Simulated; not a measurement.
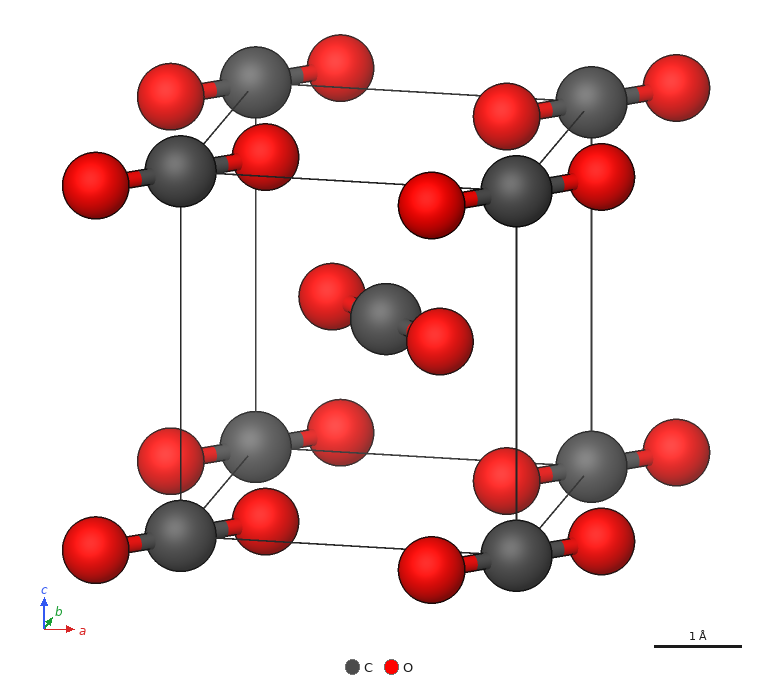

A ball-and-stick picture of a crystal structure, seen slightly off an axis. The outline marks the simulation cell. Finite groups of bonded atoms are drawn whole.

The calculation's input:
```yaml
crystal:
  lattice:
    - [3.9678365154, 0.0, 0.0]
    - [0.0, 3.9678365154, 0.0]
    - [0.0, 0.0, 4.3582814194]
  atoms:
    - { symbol: C, position: [0.5, 0.5, 0.5] }
    - { symbol: C, position: [0.0, 0.0, 0.0] }
    - { symbol: O, position: [0.2935070362, 0.7064929638, 0.5] }
    - { symbol: O, position: [0.7064929638, 0.2935070362, 0.5] }
    - { symbol: O, position: [0.2064929638, 0.2064929638, 0.0] }
    - { symbol: O, position: [0.7935070362, 0.7935070362, 0.0] }
kpoints:
  mp_grid: { grid: [4, 4, 4] }
  band_path:
    path:
      - [0.0, 0.0, 0.0]
      - [0.0, 0.5, 0.0]
      - [0.5, 0.5, 0.0]
      - [0.0, 0.0, 0.5]
      - [0.0, 0.5, 0.5]
      - [0.5, 0.5, 0.5]
      - [-0.5, -0.5, 0.453125]
      - [0.0, 0.0, -0.098958]
    npoints: 1
hamiltonian:
  xc: hse06
scf:
  occupations: { method: fixed }
  n_extra_bands: 5
output:
  forces: true
  stress: true
  eigenvalues: true
  write_density: true
  write_potential: true
  elf: true
  volumetric_format: npy
```
Run as:
```sh
dft run input.yaml --threads 4 --pin off --max-ram 4608MiB --backend cpu --events-out ev --progress --plain --runs-dir out
```

Level of theory: DFT, HSE06, plane waves, PAW. Settings were plane waves up to 420 eV, a 4×4×4 k-point grid, no spin polarisation.

> Metal or not?

An insulator at this level, with a gap of 8.62 eV, indirect; the smallest direct gap is 9.38 eV.

> Would the cell expand or shrink if it could?

The computed pressure is 3.2 GPa (compressed: it would expand). The stress isn't hydrostatic: its largest component is 6.2 GPa in size.

Starting structure: a structure listed in the Materials Project. The cell was then strained or its atoms displaced on purpose. It went into a calculation with the program.

Timing: the HSE06 single point behind this (6 atoms in its input) took 31 s (wall time) on 4 threads of AMD EPYC 7R43 (Zen 3), with a peak memory of 1.1 GiB. The host was shared with other jobs. The program was a development build.
